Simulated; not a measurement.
# Run report: Ti$_{12}$Cl, single-point calculation (part 2 of 4)

Continued. System: Ti$_{12}$Cl (slab, 13 atoms in the cell). Method: DFT PBE, scalar-relativistic, plane waves, PAW, PAW set soft_1, spin-polarised; cutoff 420 eV, 5×6×1 k-mesh, Gaussian smearing of 0.1 eV, collinear spins. The structure derives from a Materials Project entry.

Geometry of the input (Å; fractional positions):
```
5.6639  0.0000  0.0000
0.0000  4.5793  0.0000
0.0000  0.0000  23.5507
Ti 0.2500  0.0000  0.1698
Ti 0.7500  0.0000  0.1698
Ti 0.0000  0.5000  0.2260
Ti 0.5000  0.5000  0.2260
Ti 0.2500  0.0000  0.2821
Ti 0.7500  0.0000  0.2821
Ti 0.2500  0.5000  0.3395
Ti 0.7500  0.5000  0.3395
Ti 0.0000  0.0000  0.3940
Ti 0.5000  0.0000  0.3940
Ti 0.2500  0.5000  0.4480
Ti 0.7500  0.5000  0.4480
Cl 0.2500  0.5000  0.6336
```

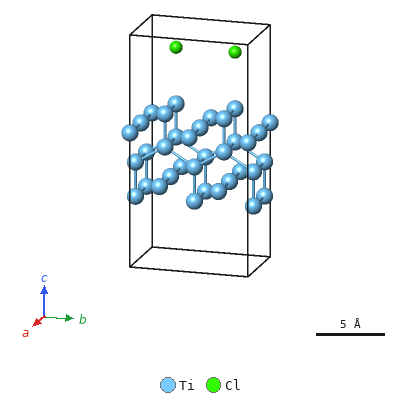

*The structure (ball-and-stick view of the 1 × 2 repeat of the cell, with the vacuum cut short, seen slightly off an axis). An atom can appear more than once, as a periodic image.*

Log, continued:
```
SCF iter   1: F=—  HF=-31079.242309 eV  |F-HF|=—  |Δ(HF+E_count)|=         —  Δρ=2.77e-2 (↑2.76e-2 ↓2.77e-2)  dr2=1.74e2  dr2_m=4.56e-3  M=0.871 μB ∫|m|=0.880 μB  β_m=1.00  ethr=3.10e-3  p=-0.000 e·Å  D=-3.17e-7 V/Å  ΔV_dip=0.00 eV  dr2_dipole=1.65e0  V_vac-E_F(+/−)=7.95/7.95 eV  ⟨swp⟩=9.0  Hψ=9707  notcnv=0
Mixer restart at iter 1: flushing history
efield: sawtooth ramp at fractional position 0.8817 (placed from the atoms, in the widest stretch of the axis that holds none; the zero of the levels goes with the place), width 0.0400; the density the first Hamiltonian is built on has a dipole p = -0.000 e·Å; the dipole correction subtracts the counter field D = -3.17e-7 V/Å, which shifts the + side's vacuum level by +0.00 eV against the − side's; the planar-averaged density in the ramp window peaks in size at 1.6e-5 e/Å³
preconditioner: auto → LDOS  [metal: Δε(μ)=0.008 eV  Ē_g=2.886 eV  σ=0.100 eV  W_gap=0.04  n_scr=104 (ndim 8)  ℏωp=11.1 eV  f_vac=0.504  D(μ)=31.15/eV (n_scr^D=294)]
spin=Collinear: LDOS preconditioning applied to the charge; magnetization (m = ρ↑ − ρ↓) channel mixes plain (no charge-response kernel on spin).
SCF iter   2: F=—  HF=-31071.771175 eV  |F-HF|=—  |Δ(HF+E_count)|=    7.47e0  Δρ=1.86e-2 (↑1.84e-2 ↓1.86e-2)  dr2=7.54e1  dr2_m=8.21e-3  M=0.769 μB ∫|m|=0.798 μB  β_m=0.53  ethr=3.10e-3  p=-0.296 e·Å  D=-8.78e-2 V/Å  ΔV_dip=2.07 eV  dr2_dipole=1.22e0  V_vac-E_F(+/−)=7.96/5.89 eV  ⟨swp⟩=4.3  Hψ=4465  notcnv=2  defer=92
density mixer auto → msr1: a metal under ldos (density of states about μ 3.29 of a free-electron gas's, 104 screened modes)
SCF iter   3: F=—  HF=-31068.011077 eV  |F-HF|=—  |Δ(HF+E_count)|=    3.76e0  Δρ=8.63e-3 (↑8.52e-3 ↓8.63e-3)  dr2=1.24e1  dr2_m=2.75e-3  M=0.636 μB ∫|m|=0.694 μB  β_m=0.53  ethr=3.10e-3  p=-0.873 e·Å  D=-2.59e-1 V/Å  ΔV_dip=6.09 eV  dr2_dipole=3.95e0  V_vac-E_F(+/−)=8.14/2.05 eV  ⟨swp⟩=8.1  Hψ=9122  notcnv=0  defer=119
SCF iter   4: F=—  HF=-31067.734204 eV  |F-HF|=—  |Δ(HF+E_count)|=   2.77e-1  Δρ=3.19e-3 (↑3.12e-3 ↓3.19e-3)  dr2=4.28e-1  dr2_m=1.83e-3  M=0.620 μB ∫|m|=0.685 μB  β_m=0.67  ethr=3.10e-3  p=-0.744 e·Å  D=-2.20e-1 V/Å  ΔV_dip=5.19 eV  dr2_dipole=2.01e-1  V_vac-E_F(+/−)=8.10/2.91 eV  ⟨swp⟩=4.0  Hψ=3323  notcnv=0  defer=110
SCF iter   5: F=—  HF=-31067.797582 eV  |F-HF|=—  |Δ(HF+E_count)|=   6.34e-2  Δρ=1.49e-3 (↑1.36e-3 ↓1.49e-3)  dr2=2.07e-1  dr2_m=1.02e-3  M=0.587 μB ∫|m|=0.663 μB  β_m=0.65  ethr=2.83e-4  p=-0.731 e·Å  D=-2.17e-1 V/Å  ΔV_dip=5.10 eV  dr2_dipole=9.51e-2  V_vac-E_F(+/−)=8.10/3.00 eV  ⟨swp⟩=2.8  Hψ=3284  notcnv=0  defer=98
SCF iter   6: F=—  HF=-31067.800358 eV  |F-HF|=—  |Δ(HF+E_count)|=   2.78e-3  Δρ=7.31e-4 (↑5.82e-4 ↓7.31e-4)  dr2=7.53e-2  dr2_m=4.55e-4  M=0.572 μB ∫|m|=0.659 μB  β_m=0.74  ethr=1.37e-4  p=-0.713 e·Å  D=-2.11e-1 V/Å  ΔV_dip=4.97 eV  dr2_dipole=2.62e-2  V_vac-E_F(+/−)=8.10/3.13 eV  ⟨swp⟩=1.5  Hψ=2328  notcnv=0  defer=98
SCF iter   7: F=—  HF=-31067.799844 eV  |F-HF|=—  |Δ(HF+E_count)|=   5.14e-4  Δρ=3.59e-4 (↑2.56e-4 ↓3.59e-4)  dr2=1.03e-2  dr2_m=1.81e-4  M=0.569 μB ∫|m|=0.669 μB  β_m=0.79  ethr=4.99e-5  p=-0.694 e·Å  D=-2.06e-1 V/Å  ΔV_dip=4.84 eV  dr2_dipole=3.12e-3  V_vac-E_F(+/−)=8.12/3.27 eV  ⟨swp⟩=2.3  Hψ=2825  notcnv=0  defer=98
SCF iter   8: F=—  HF=-31067.800030 eV  |F-HF|=—  |Δ(HF+E_count)|=   1.86e-4  Δρ=2.33e-4 (↑1.38e-4 ↓2.33e-4)  dr2=9.55e-4  dr2_m=9.10e-5  M=0.565 μB ∫|m|=0.679 μB  β_m=0.80  ethr=6.85e-6  p=-0.684 e·Å  D=-2.03e-1 V/Å  ΔV_dip=4.77 eV  dr2_dipole=2.77e-4  V_vac-E_F(+/−)=8.13/3.35 eV  ⟨swp⟩=2.9  Hψ=3128  notcnv=0  defer=95
SCF iter   9: F=—  HF=-31067.800194 eV  |F-HF|=—  |Δ(HF+E_count)|=   1.64e-4  Δρ=1.29e-4 (↑8.81e-5 ↓1.29e-4)  dr2=8.21e-4  dr2_m=2.79e-5  M=0.561 μB ∫|m|=0.691 μB  β_m=0.90  ethr=6.33e-7  p=-0.678 e·Å  D=-2.01e-1 V/Å  ΔV_dip=4.73 eV  dr2_dipole=2.85e-5  V_vac-E_F(+/−)=8.13/3.39 eV  ⟨swp⟩=3.3  Hψ=4067  notcnv=0  defer=94
SCF iter  10: F=—  HF=-31067.800251 eV  |F-HF|=—  |Δ(HF+E_count)|=   5.78e-5  Δρ=7.57e-5 (↑7.57e-5 ↓6.00e-5)  dr2=2.04e-4  dr2_m=9.72e-6  M=0.551 μB ∫|m|=0.703 μB  β_m=0.78  ethr=5.44e-7  p=-0.678 e·Å  D=-2.01e-1 V/Å  ΔV_dip=4.73 eV  dr2_dipole=3.39e-5  V_vac-E_F(+/−)=8.12/3.39 eV  ⟨swp⟩=2.5  Hψ=3294  notcnv=0  defer=94
SCF iter  11: F=—  HF=-31067.800252 eV  |F-HF|=—  |Δ(HF+E_count)|=   5.91e-7  Δρ=4.56e-5 (↑4.13e-5 ↓4.56e-5)  dr2=3.58e-5  dr2_m=9.56e-6  M=0.546 μB ∫|m|=0.711 μB  β_m=0.89  ethr=1.35e-7  p=-0.679 e·Å  D=-2.01e-1 V/Å  ΔV_dip=4.74 eV  dr2_dipole=2.31e-5  V_vac-E_F(+/−)=8.12/3.39 eV  ⟨swp⟩=2.2  Hψ=2968  notcnv=0  defer=92
SCF iter  12: F=—  HF=-31067.800266 eV  |F-HF|=—  |Δ(HF+E_count)|=   1.36e-5  Δρ=4.27e-5 (↑4.27e-5 ↓3.92e-5)  dr2=5.13e-6  dr2_m=8.80e-6  M=0.540 μB ∫|m|=0.724 μB  β_m=0.95  ethr=2.37e-8  p=-0.679 e·Å  D=-2.01e-1 V/Å  ΔV_dip=4.74 eV  dr2_dipole=2.12e-7  V_vac-E_F(+/−)=8.12/3.38 eV  ⟨swp⟩=3.3  Hψ=3842  notcnv=0  defer=92
SCF iter  13: F=—  HF=-31067.800283 eV  |F-HF|=—  |Δ(HF+E_count)|=   1.74e-5  Δρ=4.25e-5 (↑3.84e-5 ↓4.25e-5)  dr2=1.76e-6  dr2_m=8.93e-6  M=0.533 μB ∫|m|=0.740 μB  β_m=0.97  ethr=3.40e-9  p=-0.680 e·Å  D=-2.01e-1 V/Å  ΔV_dip=4.74 eV  dr2_dipole=1.03e-9  V_vac-E_F(+/−)=8.12/3.38 eV  ⟨swp⟩=3.6  Hψ=4754  notcnv=0  defer=92
SCF iter  14: F=—  HF=-31067.800298 eV  |F-HF|=—  |Δ(HF+E_count)|=   1.53e-5  Δρ=4.09e-5 (↑3.98e-5 ↓4.09e-5)  dr2=5.48e-7  dr2_m=9.04e-6  M=0.526 μB ∫|m|=0.755 μB  β_m=0.99  ethr=1.17e-9  p=-0.680 e·Å  D=-2.01e-1 V/Å  ΔV_dip=4.74 eV  dr2_dipole=7.22e-8  V_vac-E_F(+/−)=8.12/3.38 eV  ⟨swp⟩=4.0  Hψ=4883  notcnv=0  defer=92
SCF iter  15: F=—  HF=-31067.800314 eV  |F-HF|=—  |Δ(HF+E_count)|=   1.56e-5  Δρ=4.09e-5 (↑3.98e-5 ↓4.09e-5)  dr2=1.55e-7  dr2_m=9.10e-6  M=0.520 μB ∫|m|=0.771 μB  β_m=0.21  ethr=3.63e-10  p=-0.680 e·Å  D=-2.01e-1 V/Å  ΔV_dip=4.74 eV  dr2_dipole=1.20e-8  V_vac-E_F(+/−)=8.12/3.38 eV  ⟨swp⟩=4.6  Hψ=5316  notcnv=0  defer=92
SCF iter  16: F=-31067.800340 eV  HF=-31067.800335 eV  |F-HF|=5.62e-6  |Δ(HF+E_count)|=   2.07e-5  Δρ=4.12e-5 (↑4.04e-5 ↓4.12e-5)  dr2=1.07e-7  dr2_m=9.30e-6  M=0.512 μB ∫|m|=0.792 μB  β_m=0.28  ethr=1.03e-10  p=-0.680 e·Å  D=-2.01e-1 V/Å  ΔV_dip=4.74 eV  dr2_dipole=2.31e-8  V_vac-E_F(+/−)=8.12/3.38 eV  ⟨swp⟩=5.8  Hψ=5950  notcnv=0  defer=92
SCF iter  17: F=-31067.800383 eV  HF=-31067.800377 eV  |F-HF|=5.92e-6  |Δ(HF+E_count)|=   4.20e-5  Δρ=4.24e-5 (↑4.10e-5 ↓4.24e-5)  dr2=1.71e-7  dr2_m=9.71e-6  M=0.495 μB ∫|m|=0.835 μB  β_m=0.56  ethr=7.06e-11  p=-0.680 e·Å  D=-2.01e-1 V/Å  ΔV_dip=4.74 eV  dr2_dipole=8.13e-9  V_vac-E_F(+/−)=8.12/3.38 eV  ⟨swp⟩=6.8  Hψ=7545  notcnv=0  defer=92
SCF iter  18: F=-31067.800469 eV  HF=-31067.800463 eV  |F-HF|=5.90e-6  |Δ(HF+E_count)|=   8.67e-5  Δρ=4.45e-5 (↑4.23e-5 ↓4.45e-5)  dr2=6.34e-7  dr2_m=1.05e-5  M=0.461 μB ∫|m|=0.922 μB  β_m=0.80  ethr=7.06e-11  p=-0.680 e·Å  D=-2.01e-1 V/Å  ΔV_dip=4.74 eV  dr2_dipole=1.95e-7  V_vac-E_F(+/−)=8.12/3.38 eV  ⟨swp⟩=7.8  Hψ=8187  notcnv=0  defer=92
SCF iter  19: F=-31067.800645 eV  HF=-31067.800642 eV  |F-HF|=3.05e-6  |Δ(HF+E_count)|=   1.78e-4  Δρ=5.22e-5 (↑4.12e-5 ↓5.22e-5)  dr2=5.24e-6  dr2_m=1.17e-5  M=0.394 μB ∫|m|=1.096 μB  β_m=0.96  ethr=7.06e-11  p=-0.680 e·Å  D=-2.01e-1 V/Å  ΔV_dip=4.74 eV  dr2_dipole=7.61e-8  V_vac-E_F(+/−)=8.12/3.38 eV  ⟨swp⟩=9.0  Hψ=8853  notcnv=0  defer=92
SCF iter  20: F=-31067.800466 eV  HF=-31067.800460 eV  |F-HF|=6.24e-6  |Δ(HF+E_count)|=   1.82e-4  Δρ=4.41e-5 (↑4.41e-5 ↓4.20e-5)  dr2=2.40e-7  dr2_m=1.04e-5  M=0.462 μB ∫|m|=0.919 μB  β_m=0.96  ethr=7.06e-11  p=-0.680 e·Å  D=-2.01e-1 V/Å  ΔV_dip=4.74 eV  dr2_dipole=3.38e-8  V_vac-E_F(+/−)=8.12/3.38 eV  ⟨swp⟩=9.0  Hψ=8884  notcnv=0  defer=88  recentre
SCF iter  21: F=-31067.800869 eV  HF=-31067.800884 eV  |F-HF|=1.50e-5  |Δ(HF+E_count)|=   4.24e-4  Δρ=5.86e-5 (↑4.08e-5 ↓5.86e-5)  dr2=2.40e-5  dr2_m=1.07e-5  M=0.301 μB ∫|m|=1.342 μB  β_m=0.57  ethr=7.06e-11  p=-0.679 e·Å  D=-2.01e-1 V/Å  ΔV_dip=4.74 eV  dr2_dipole=4.74e-7  V_vac-E_F(+/−)=8.12/3.38 eV  ⟨swp⟩=10.6  Hψ=10937  notcnv=0  defer=88
SCF iter  22: F=-31067.801099 eV  HF=-31067.801123 eV  |F-HF|=2.41e-5  |Δ(HF+E_count)|=         —  Δρ=8.89e-5 (↑8.89e-5 ↓6.45e-5)  dr2=5.69e-5  dr2_m=2.26e-5  M=0.131 μB ∫|m|=1.808 μB  β_m=0.98  ethr=7.06e-11  p=-0.679 e·Å  D=-2.01e-1 V/Å  ΔV_dip=4.74 eV  dr2_dipole=9.49e-7  V_vac-E_F(+/−)=8.12/3.38 eV  ⟨swp⟩=10.9  Hψ=11221  notcnv=0  defer=88
SCF iter  23: F=—  HF=-31067.799421 eV  |F-HF|=—  |Δ(HF+E_count)|=   1.70e-3  Δρ=1.72e-4 (↑9.69e-5 ↓1.72e-4)  dr2=3.30e-4  dr2_m=4.75e-5  M=0.932 μB ∫|m|=1.555 μB  β_m=0.99  ethr=7.06e-11  p=-0.680 e·Å  D=-2.01e-1 V/Å  ΔV_dip=4.75 eV  dr2_dipole=9.00e-6  V_vac-E_F(+/−)=8.12/3.38 eV  ⟨swp⟩=12.2  Hψ=13003  notcnv=0  defer=88  recentre
SCF iter  24: F=—  HF=-31067.800122 eV  |F-HF|=—  |Δ(HF+E_count)|=   7.00e-4  Δρ=8.43e-5 (↑8.43e-5 ↓6.81e-5)  dr2=8.19e-5  dr2_m=2.58e-5  M=0.602 μB ∫|m|=0.711 μB  β_m=0.72  ethr=7.06e-11  p=-0.679 e·Å  D=-2.01e-1 V/Å  ΔV_dip=4.74 eV  dr2_dipole=3.52e-5  V_vac-E_F(+/−)=8.12/3.38 eV  ⟨swp⟩=11.3  Hψ=12364  notcnv=0  defer=88
SCF iter  25: F=—  HF=-31067.800895 eV  |F-HF|=—  |Δ(HF+E_count)|=   7.73e-4  Δρ=8.17e-5 (↑8.17e-5 ↓7.03e-5)  dr2=1.50e-5  dr2_m=3.08e-5  M=0.297 μB ∫|m|=1.355 μB  β_m=0.86  ethr=7.06e-11  p=-0.679 e·Å  D=-2.01e-1 V/Å  ΔV_dip=4.74 eV  dr2_dipole=4.92e-6  V_vac-E_F(+/−)=8.12/3.38 eV  ⟨swp⟩=11.3  Hψ=12225  notcnv=0  defer=88
SCF iter  26: F=—  HF=-31067.801149 eV  |F-HF|=—  |Δ(HF+E_count)|=   2.54e-4  Δρ=5.74e-5 (↑5.74e-5 ↓5.05e-5)  dr2=2.06e-5  dr2_m=1.23e-5  M=0.139 μB ∫|m|=1.784 μB  β_m=0.93  ethr=7.06e-11  p=-0.679 e·Å  D=-2.01e-1 V/Å  ΔV_dip=4.74 eV  dr2_dipole=3.47e-8  V_vac-E_F(+/−)=8.12/3.38 eV  ⟨swp⟩=10.8  Hψ=11150  notcnv=0  defer=88
SCF iter  27: F=—  HF=-31067.800815 eV  |F-HF|=—  |Δ(HF+E_count)|=   3.34e-4  Δρ=9.23e-5 (↑9.23e-5 ↓7.51e-5)  dr2=1.79e-5  dr2_m=3.69e-5  M=0.323 μB ∫|m|=1.278 μB  β_m=0.97  ethr=7.06e-11  p=-0.679 e·Å  D=-2.01e-1 V/Å  ΔV_dip=4.74 eV  dr2_dipole=3.94e-6  V_vac-E_F(+/−)=8.12/3.38 eV  ⟨swp⟩=10.5  Hψ=10936  notcnv=0  defer=88
SCF iter  28: F=—  HF=-31067.800871 eV  |F-HF|=—  |Δ(HF+E_count)|=   5.64e-5  Δρ=9.50e-5 (↑9.50e-5 ↓7.40e-5)  dr2=2.75e-5  dr2_m=3.70e-5  M=0.297 μB ∫|m|=1.339 μB  β_m=0.98  ethr=7.06e-11  p=-0.679 e·Å  D=-2.01e-1 V/Å  ΔV_dip=4.74 eV  dr2_dipole=1.52e-6  V_vac-E_F(+/−)=8.12/3.38 eV  ⟨swp⟩=7.2  Hψ=7839  notcnv=0  defer=88
SCF iter  29: F=—  HF=-31067.800699 eV  |F-HF|=—  |Δ(HF+E_count)|=   1.72e-4  Δρ=1.09e-4 (↑1.09e-4 ↓7.90e-5)  dr2=3.82e-5  dr2_m=4.46e-5  M=0.354 μB ∫|m|=1.178 μB  β_m=0.99  ethr=7.06e-11  p=-0.679 e·Å  D=-2.01e-1 V/Å  ΔV_dip=4.74 eV  dr2_dipole=1.40e-6  V_vac-E_F(+/−)=8.12/3.38 eV  ⟨swp⟩=9.0  Hψ=8840  notcnv=0  defer=88
SCF iter  30: F=—  HF=-31067.800803 eV  |F-HF|=—  |Δ(HF+E_count)|=   1.04e-4  Δρ=1.12e-4 (↑1.12e-4 ↓7.49e-5)  dr2=4.21e-5  dr2_m=4.35e-5  M=0.307 μB ∫|m|=1.283 μB  β_m=0.17  ethr=7.06e-11  p=-0.679 e·Å  D=-2.01e-1 V/Å  ΔV_dip=4.74 eV  dr2_dipole=7.77e-8  V_vac-E_F(+/−)=8.12/3.38 eV  ⟨swp⟩=7.9  Hψ=8353  notcnv=0  defer=88
SCF iter  31: F=-31067.800969 eV  HF=-31067.800986 eV  |F-HF|=1.67e-5  |Δ(HF+E_count)|=   1.83e-4  Δρ=9.45e-5 (↑9.45e-5 ↓6.58e-5)  dr2=2.60e-5  dr2_m=3.28e-5  M=0.241 μB ∫|m|=1.468 μB  β_m=0.74  ethr=7.06e-11  p=-0.679 e·Å  D=-2.01e-1 V/Å  ΔV_dip=4.74 eV  dr2_dipole=2.14e-8  V_vac-E_F(+/−)=8.12/3.38 eV  ⟨swp⟩=9.1  Hψ=8821  notcnv=0  defer=88
SCF iter  32: F=-31067.800622 eV  HF=-31067.800655 eV  |F-HF|=3.29e-5  |Δ(HF+E_count)|=   3.30e-4  Δρ=1.22e-4 (↑1.22e-4 ↓7.86e-5)  dr2=5.88e-5  dr2_m=4.86e-5  M=0.350 μB ∫|m|=1.154 μB  β_m=0.36  ethr=7.06e-11  p=-0.680 e·Å  D=-2.01e-1 V/Å  ΔV_dip=4.74 eV  dr2_dipole=2.98e-7  V_vac-E_F(+/−)=8.12/3.38 eV  ⟨swp⟩=9.8  Hψ=9832  notcnv=0  defer=88  recentre
SCF iter  33: F=-31067.801201 eV  HF=-31067.801206 eV  |F-HF|=5.32e-6  |Δ(HF+E_count)|=   5.51e-4  Δρ=5.83e-5 (↑5.83e-5 ↓4.49e-5)  dr2=1.19e-5  dr2_m=1.31e-5  M=0.110 μB ∫|m|=1.779 μB  β_m=0.97  ethr=7.06e-11  p=-0.679 e·Å  D=-2.01e-1 V/Å  ΔV_dip=4.74 eV  dr2_dipole=5.07e-7  V_vac-E_F(+/−)=8.12/3.38 eV  ⟨swp⟩=10.9  Hψ=11276  notcnv=0  defer=88
SCF iter  34: F=-31067.801277 eV  HF=-31067.801281 eV  |F-HF|=3.42e-6  |Δ(HF+E_count)|=   7.43e-5  Δρ=3.75e-5 (↑2.93e-5 ↓3.75e-5)  dr2=5.93e-6  dr2_m=5.38e-6  M=0.015 μB ∫|m|=1.974 μB  β_m=0.98  ethr=7.06e-11  p=-0.679 e·Å  D=-2.01e-1 V/Å  ΔV_dip=4.74 eV  dr2_dipole=6.17e-9  V_vac-E_F(+/−)=8.12/3.38 eV  ⟨swp⟩=9.2  Hψ=8873  notcnv=0  defer=88
SCF iter  35: F=-31067.801237 eV  HF=-31067.801244 eV  |F-HF|=7.53e-6  |Δ(HF+E_count)|=   3.64e-5  Δρ=6.99e-5 (↑6.99e-5 ↓5.42e-5)  dr2=1.17e-5  dr2_m=1.98e-5  M=0.061 μB ∫|m|=1.790 μB  β_m=0.98  ethr=7.06e-11  p=-0.679 e·Å  D=-2.01e-1 V/Å  ΔV_dip=4.74 eV  dr2_dipole=4.99e-7  V_vac-E_F(+/−)=8.12/3.38 eV  ⟨swp⟩=9.3  Hψ=8972  notcnv=0  defer=88  recentre
SCF iter  36: F=-31067.801318 eV  HF=-31067.801319 eV  |F-HF|=9.42e-7  |Δ(HF+E_count)|=   7.45e-5  Δρ=3.02e-5 (↑3.02e-5 ↓2.39e-5)  dr2=1.56e-6  dr2_m=3.92e-6  M=-0.036 μB ∫|m|=2.031 μB  β_m=0.99  ethr=7.06e-11  p=-0.679 e·Å  D=-2.01e-1 V/Å  ΔV_dip=4.74 eV  dr2_dipole=5.78e-8  V_vac-E_F(+/−)=8.12/3.38 eV  ⟨swp⟩=9.5  Hψ=9254  notcnv=0  defer=88
SCF iter  37: F=-31067.801322 eV  HF=-31067.801323 eV  |F-HF|=1.27e-6  |Δ(HF+E_count)|=   4.34e-6  Δρ=2.99e-5 (↑2.43e-5 ↓2.99e-5)  dr2=1.71e-6  dr2_m=3.84e-6  M=-0.027 μB ∫|m|=1.996 μB  β_m=1.00  ethr=7.06e-11  p=-0.679 e·Å  D=-2.01e-1 V/Å  ΔV_dip=4.74 eV  dr2_dipole=7.40e-9  V_vac-E_F(+/−)=8.12/3.38 eV  ⟨swp⟩=7.0  Hψ=7624  notcnv=0  defer=88
SCF iter  38: F=-31067.801330 eV  HF=-31067.801333 eV  |F-HF|=2.94e-6  |Δ(HF+E_count)|=   9.52e-6  Δρ=3.65e-5 (↑3.65e-5 ↓3.60e-5)  dr2=3.39e-6  dr2_m=6.90e-6  M=-0.027 μB ∫|m|=1.940 μB  β_m=0.58  ethr=7.06e-11  p=-0.679 e·Å  D=-2.01e-1 V/Å  ΔV_dip=4.74 eV  dr2_dipole=2.10e-7  V_vac-E_F(+/−)=8.12/3.38 eV  ⟨swp⟩=8.3  Hψ=8343  notcnv=0  defer=88
SCF iter  39: F=-31067.801346 eV  HF=-31067.801351 eV  |F-HF|=4.42e-6  |Δ(HF+E_count)|=   1.83e-5  Δρ=4.03e-5 (↑3.18e-5 ↓4.03e-5)  dr2=4.02e-6  dr2_m=6.86e-6  M=-0.159 μB ∫|m|=2.188 μB  β_m=1.00  ethr=7.06e-11  p=-0.679 e·Å  D=-2.01e-1 V/Å  ΔV_dip=4.73 eV  dr2_dipole=1.05e-6  V_vac-E_F(+/−)=8.12/3.38 eV  ⟨swp⟩=9.2  Hψ=9085  notcnv=0  defer=88
```

Time and hardware: the PBE single point behind this (13 atoms in its input) needed 3.1 min of wall time on 2 threads of AMD EPYC 9R45 (Zen 5), with a peak memory of 1.6 GiB. The command was `dft run input.yaml --threads 2 --pin off --max-ram 6144MiB --backend cpu --events-out ev --progress --plain --runs-dir out`. The host was shared with other jobs. The program was a development build.
